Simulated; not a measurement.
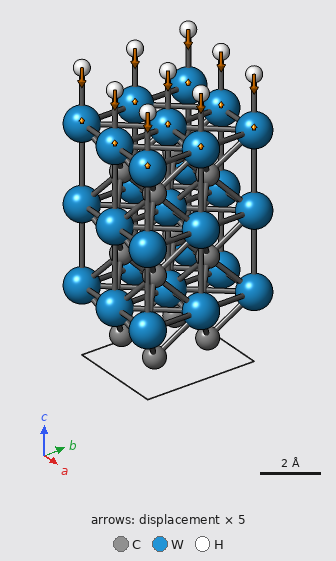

A constrained relaxation of a slab of composition HW3C3 (cut from the P-6m2 phase). The starting structure is drawn; orange arrows show the displacements, 5 times their true length.

A ball-and-stick model of the 2 × 2 repeat of the cell, outlined in the plane, without the vacuum, seen from a free direction.

Case: H put at a top W site. The slab is the (0 0 1) face of WC with H on it. 3 atoms are held fixed.

Method: DFT PBEsol, scalar-relativistic, plane waves, PAW.

Input
```yaml
crystal:
  lattice:
    - [2.898413667, 0.0, 0.0]
    - [-1.4492068335, 2.5100998663, 0.0]
    - [0.0, 0.0, 26.069029759]
  atoms:
    - { symbol: C, position: [0.6666666667, 0.3333333333, 0.3260573976] }
    - { symbol: W, position: [0.0, 0.0, 0.380290561] }
    - { symbol: C, position: [0.6666666667, 0.3333333333, 0.4345237245] }
    - { symbol: W, position: [0.0, 0.0, 0.4885334786] }
    - { symbol: C, position: [0.6666666667, 0.3333333333, 0.5438983226] }
    - { symbol: W, position: [0.0, 0.0, 0.5957337303] }
    - { symbol: H, position: [0.0, 0.0, 0.6701515364] }
basis:
  ecutwfc: 420
kpoints:
  mp_grid: { grid: [12, 12, 1] }
hamiltonian:
  xc: pbesol
scf:
  occupations: { method: gaussian, width: 0.1 }
output:
  forces: true
  eigenvalues: true
  write_density: true
  write_potential: true
  elf: true
  volumetric_format: npy
relax:
  adjacent_minimum: "off"
  f_tol: 0.03
  max_steps: 70
  constraints: [{ sites: [0, 1, 2] }]
efield:
  axis: 3
  dipole_correction: true
  ramp_width: 0.04
```

Run as
```bash
dft run input.yaml --threads 2 --pin off --max-ram 5120MiB --backend cpu --events-out ev --progress --plain --runs-dir out
```

Atoms of which element are displaced furthest, and by how much?

Answer. Hydrogen: up to 0.15 Å, against 0.05 Å for tungsten.

What did the optimiser do to the structure, and how much energy did it gain?

Answer. The atom that moves furthest is H7 (0.15 Å along the normal (−c)). Largest moves by element: H 0.15 Å, W 0.05 Å, C 0.01 Å. The cell doesn't change. Near-neighbour distances that change, for instance: W6–H7 1.940 → 1.748 Å, W4–W6 2.795 → 2.837 Å, C5–W6 2.151 → 2.184 Å, W4–C5 2.210 → 2.204 Å. After 4 geometry steps the energy has fallen by 0.181 eV per cell of the calculation. The largest force component left free by the constraints goes from 2.1 to 0.0031 eV/Å. The run took 17 s on 2 threads of Intel(R) Xeon(R) 6975P-C (Granite Rapids), with other jobs on the host, peak memory 0.54 GiB.

Limits of the set-up: the periodic images lie only 2.9 Å apart, so the values are limited by the cell's size.
